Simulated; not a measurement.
System: MnS, space group P6_3mc (No. 186), 4 atoms in the cell, MnS type.

```
Mn S
1.0
     3.95358    0.00000    0.00000
    -1.97679    3.42390    0.00000
     0.00000    0.00000    6.34253
Mn S
2 2
Direct
  0.33333 0.66667 0.99884
  0.66667 0.33333 0.49886
  0.66667 0.33333 0.12615
  0.33333 0.66667 0.62614
```

DFT PBEsol, scalar-relativistic, plane waves, PAW, spin-polarised, 6×6×3 k mesh, 420 eV cutoff, Gaussian smearing of 0.05 eV.

How will the Mn d shell be filled?

Counting eigenvalues over 0.6 as filled, Mn (atom A) has 5 filled d states (d⁵), 5 up and 0 down, high spin; the eigenvalues sum to 5.5; Mn (atom B) has 5 filled d states (d⁵), 0 up and 5 down, high spin; the eigenvalues sum to 5.5. The small eigenvalues come from mixing with neighbours' orbitals.

Start of the run: from atoms, default search. Such runs often end in metastable states, so this need not be the lowest one.

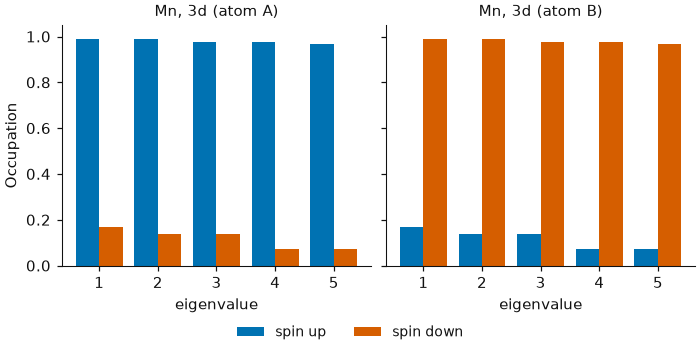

Eigenvalues of the local occupation matrix of the d shell, one panel for each unlike atom (Löwdin-orthogonalised atomic projectors).

The run behind this (4 atoms in its input) took 13 s of wall time on 2 threads of Arm Neoverse N1, with a peak memory of 0.44 GiB. The command was `dft run input.yaml --threads 2 --pin off --max-ram 3072MiB --backend cpu --events-out ev --progress --plain --runs-dir out`. The host was shared, so the time is rough. The program was a development build.
